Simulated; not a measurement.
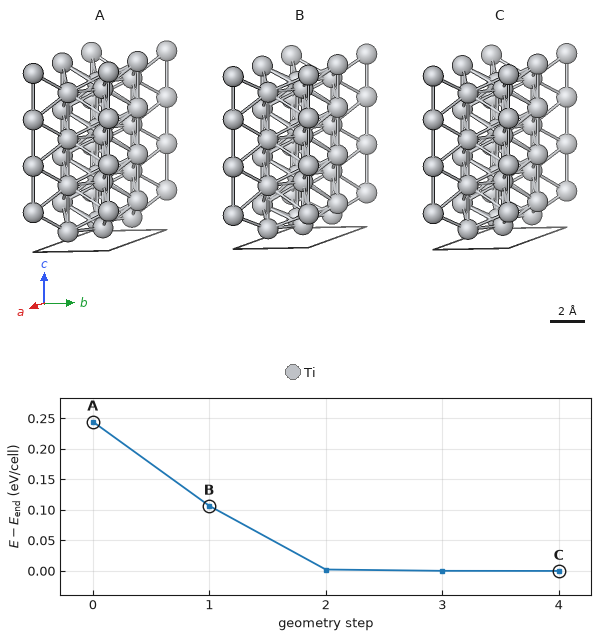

Frames of a relaxation of a slab of composition Ti (cut from the P6/mmm phase), marked on the history of the run. Style: ball-and-stick. Shown: the 2 × 1 repeat of the cell, outlined in the plane, without the vacuum, from a free direction.

Case: (0 0 1) slab, atoms relaxed. The slab is the (0 0 1) face of Ti.

All numbers below come from an electronic-structure code, DFT PBE, scalar-relativistic, plane waves, PAW.

The input:
```yaml
crystal:
  lattice:
    - [4.5795363026, 0.0, 0.0]
    - [-2.2897681513, 3.9659947756, 0.0]
    - [0.0, 0.0, 24.9126042603]
  atoms:
    - { symbol: Ti, position: [0.3333333333, 0.6666666667, 0.301052428] }
    - { symbol: Ti, position: [0.6666666667, 0.3333333333, 0.301052428] }
    - { symbol: Ti, position: [0.0, 0.0, 0.3578945914] }
    - { symbol: Ti, position: [0.3333333333, 0.6666666667, 0.4147367549] }
    - { symbol: Ti, position: [0.6666666667, 0.3333333333, 0.4147367549] }
    - { symbol: Ti, position: [0.0, 0.0, 0.4715789183] }
    - { symbol: Ti, position: [0.3333333333, 0.6666666667, 0.5284210817] }
    - { symbol: Ti, position: [0.6666666667, 0.3333333333, 0.5284210817] }
    - { symbol: Ti, position: [0.0, 0.0, 0.5852632451] }
    - { symbol: Ti, position: [0.3333333333, 0.6666666667, 0.6421054086] }
    - { symbol: Ti, position: [0.6666666667, 0.3333333333, 0.6421054086] }
    - { symbol: Ti, position: [0.0, 0.0, 0.698947572] }
basis:
  ecutwfc: 420
kpoints:
  mp_grid: { grid: [9, 9, 1] }
hamiltonian:
  xc: pbe
scf:
  occupations: { method: gaussian, width: 0.1 }
output:
  forces: true
  eigenvalues: true
  write_density: true
  write_potential: true
  elf: true
  volumetric_format: npy
relax:
  adjacent_minimum: "off"
  f_tol: 0.02
  max_steps: 60
efield:
  axis: 3
  dipole_correction: true
  ramp_width: 0.04
```

Command:
```bash
dft run input.yaml --threads 1 --pin off --max-ram 2560MiB --backend cpu --events-out ev --progress --plain --runs-dir out
```

Question: Describe the path.

Answer: After 4 geometry steps the energy has fallen by 0.245 eV per cell of the calculation. The largest force component goes from 1.1 to 0.0051 eV/Å. Ti12 moves most relative to the structure's centre: 0.16 Å along the normal (−c). The cell stays as it was. Among the contacts that change: Ti9–Ti12 2.832 → 2.661 Å, Ti1–Ti4 2.832 → 2.696 Å, Ti1–Ti3 2.999 → 2.904 Å, Ti10–Ti12 2.999 → 2.938 Å. Cost: 5 min on 1 thread of Arm Neoverse V2, with other jobs on the host, peak memory 0.82 GiB. From step 0 to 1: Ti atoms move most (0.19 Å), energy −0.138 eV per cell of the calculation. From step 1 to 4: Ti3 moves most (0.11 Å), energy −0.107 eV per cell of the calculation.

| step | E − E(0), meV/atom | largest force component, eV/Å |
| --- | --- | --- |
| 0 | 0.00 | 1.1405 |
| 1 | -11.49 | 0.8526 |
| 2 | -20.20 | 0.0798 |
| 3 | -20.38 | 0.0276 |
| 4 | -20.39 | 0.0051 |
